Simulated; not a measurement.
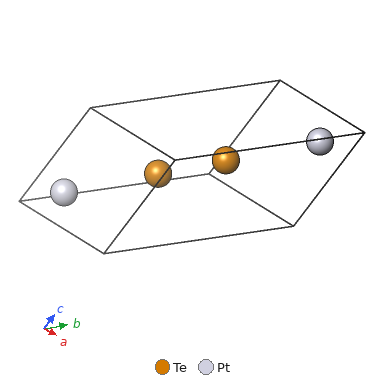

System: TePt, space group R-3m (No. 166). The picture shows the cell.

Starting cell:
```
CELL_PARAMETERS angstrom
1.98157 1.14406 6.66103
-1.98157 1.14406 6.66103
0.00000 -2.28812 6.66103
ATOMIC_POSITIONS crystal
Te 0.59800 0.59800 0.59800
Te 0.40200 0.40200 0.40200
Pt 0.87033 0.87033 0.87033
Pt 0.12967 0.12967 0.12967
```

Computed with an electronic-structure code: all atoms of one element of a crystal moved along a line, all else fixed, by plane-wave density functional theory with PAW datasets, free energies less that of the undisturbed cell; scalar-relativistic. Level: PBEsol, no spin polarisation.

wave cutoff 420 eV; k mesh 12×12×12; occupations Gaussian; smearing width 0.15 eV; k shift (0, 0, 0) (mesh steps); start as given; moved element Te; direction (0, 1, 0) (Cartesian unit vector).

What does the calculation give for the energy change and force along the direction (sum over moved atoms) against displacement? The displacement takes the values −0.20, −0.10, 0.00, 0.15 Å.

The energy rises on both sides of the starting structure, which is therefore the lowest of these points. The energy change is 0.3035 eV/cell at displacement −0.20 Å and 0.1687 eV/cell at 0.15 Å; the lowest computed point is at displacement 0.00 Å (0.0000 eV/cell). The force along the direction (sum over moved atoms) falls from 3.12 eV/Å at displacement −0.20 Å to −2.28 eV/Å at 0.15 Å, and changes sign near 0.00 Å.

| displacement (Å) | energy change (eV/cell) | force along the direction (sum over moved atoms) (eV/Å) |
| --- | --- | --- |
| −0.20 | 0.3035 | 3.12 |
| −0.10 | 0.0743 | 1.50 |
| 0.00 | 0.0000 | 0.00 |
| 0.15 | 0.1687 | −2.28 |

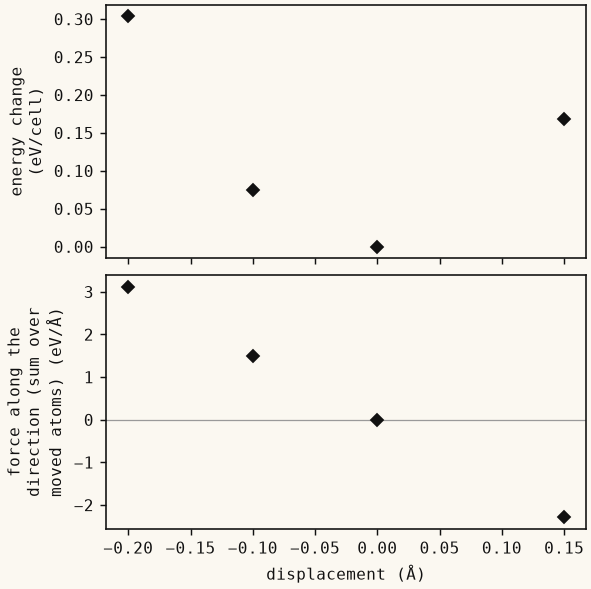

Note: reference crystal is not relaxed.

Cost: 4 of the runs behind this (PBEsol single point; inputs of 4 atoms) took 53 s to 4.1 min of wall time each, on one thread of Arm Neoverse N1. Launch command: `dft run input.yaml --threads 1 --pin off --max-ram 2560MiB --backend cpu --events-out ev --progress --plain --runs-dir out`. The hosts were shared with other jobs. The program was a development build.
